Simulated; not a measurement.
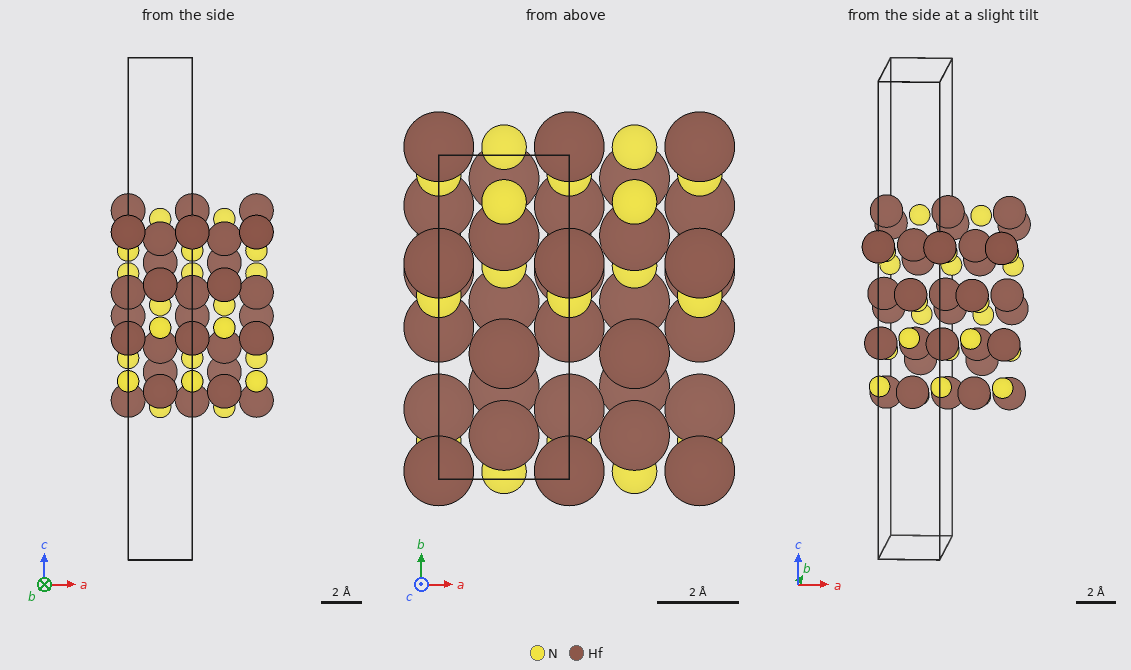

A spheres-only picture of a periodic slab, seen from the side, from above and from the side at a slight tilt. The surface normal points up in side views; the box is the simulation cell. 2×1 cells are drawn in the plane, with atoms at the edges repeated.

The cell holds 12 Hf, 8 N. The slab was cut from bulk Hf3N2 (R-3m).

### How thick is it?

About 10 Å from the lowest to the highest atom, with about 15 Å of vacuum to the next image.

### Which lattice plane is parallel to the surface?

(0 1 2).

All computed values are from the program, DFT PBE, scalar-relativistic, plane waves, PAW. Settings: a cutoff energy of 420 eV, an 11×5×1 mesh of k-points, Gaussian smearing of 0.1 eV, no spin polarisation.

### What is the work function on either side?

3.44 eV at the top and 4.32 eV at the bottom.

Source of the structure: a structure based on an entry of the Materials Project, from which, or from its relaxed cell, a slab was cut. The atoms were relaxed in a fixed cell with the program, DFT PBE, scalar-relativistic, plane waves, PAW.

Timing: the PBE relaxation behind this (20 atoms in its input) needed 3.6 min of wall time on 8 threads of Intel Xeon 6975P-C (Granite Rapids), with a peak memory of 5.7 GiB. The host was shared with other jobs. The program was a development build.
